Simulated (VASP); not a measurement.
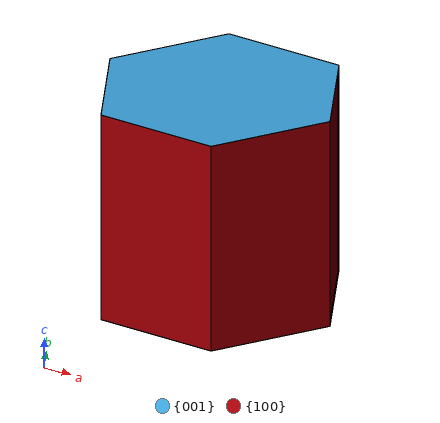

LaCu2, space group P6/mmm (No. 191), a = 4.345 Å, b = 4.345 Å, c = 3.819 Å, α = 90.00°, β = 90.00°, γ = 120.00°. BFDH (Bravais–Friedel–Donnay–Harker) growth shape, computed from the cell and space group alone: each face lies at a distance from the centre proportional to 1/d(hkl), with d taken for the first order that the space group does not extinguish. It ignores bonding, solvent and kinetics. Source: an entry of the Crystallography Open Database, as set up for an electronic-structure calculation. Forms under 0.4 % of the area are left out.

How many faces does the whole crystal have, by form?

Answer. 8 faces: 6 of {100} and 2 of {001}.

Which form makes up most of the surface, and how much?

Answer. {100}, with 6 faces and about 66 % of the area; its spacing is d = 3.763 Å.

List the forms with their spacings and shares.

Answer.
```
 form  faces  d (Å)  share of area (%)
{100}      6  3.763               66.3
{001}      2  3.819               33.7
```

The PBE single point behind this (3 atoms in its input) took 50 s on one MPI rank of Intel Xeon Platinum 8488C (Sapphire Rapids). Launch command: `mpirun -np 1 vasp_std > vasp.out`. The host was shared with other jobs, which can slow a run.
